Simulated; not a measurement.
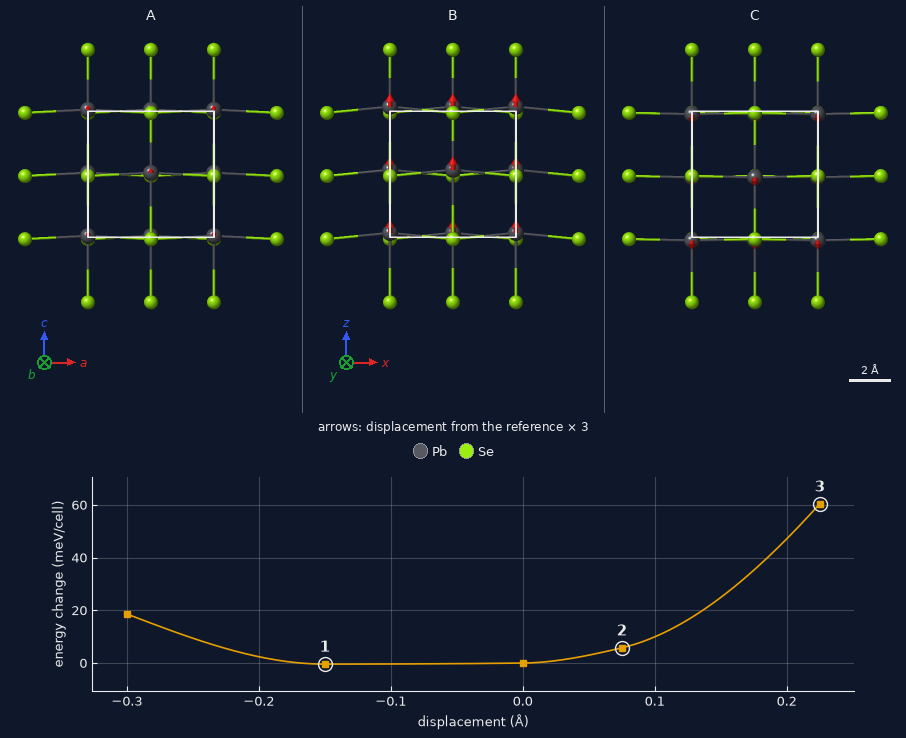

A scan of a crystal of PbSe (Fmm2): the whole Pb sublattice is shifted rigidly, along Cartesian [0 0 1], all else fixed. The frames are shuffled; the numbered points of the plot belong to them. The picture is a ball-and-stick view of the conventional cell (4 times the calculation's cell), seen along the b axis. Red arrows: displacements from the reference. Lengths and directions refer to the drawn axes.

Level of theory: DFT PBE, scalar-relativistic, plane waves, PAW. (plane-wave cutoff 420 eV; k-point mesh 6 × 6 × 6; occupations gaussian; smearing width 0.05 eV; no spin polarisation). Energies (free energies at the smearing named) are counted from the cell as listed in its source, which wasn't relaxed.

Match the frames to the points.

Answer. Point 1 is frame C (the displacement −0.15 Å, −0.4 meV/cell); 2 is frame A (the displacement 0.075 Å, 5.8 meV/cell); 3 is frame B (the displacement 0.225 Å, 60.4 meV/cell). The lowest computed point lies at the displacement −0.15 Å (−0.4 meV/cell). At the ends of the scan the energy is 18.6 meV/cell (−0.30 Å) and 60.4 meV/cell (0.225 Å). The distortion keeps the space group Fmm2.

Timing: 5 of the runs behind this (PBE single point; inputs of 4 atoms) took 15 to 21 s of wall time each (median 17 s), on one thread (processor not recorded). Launch command: `dft run input.yaml --threads 1 --pin off --max-ram 1228MiB --backend cpu --events-out ev --progress --plain --runs-dir out`. The program was a development build.
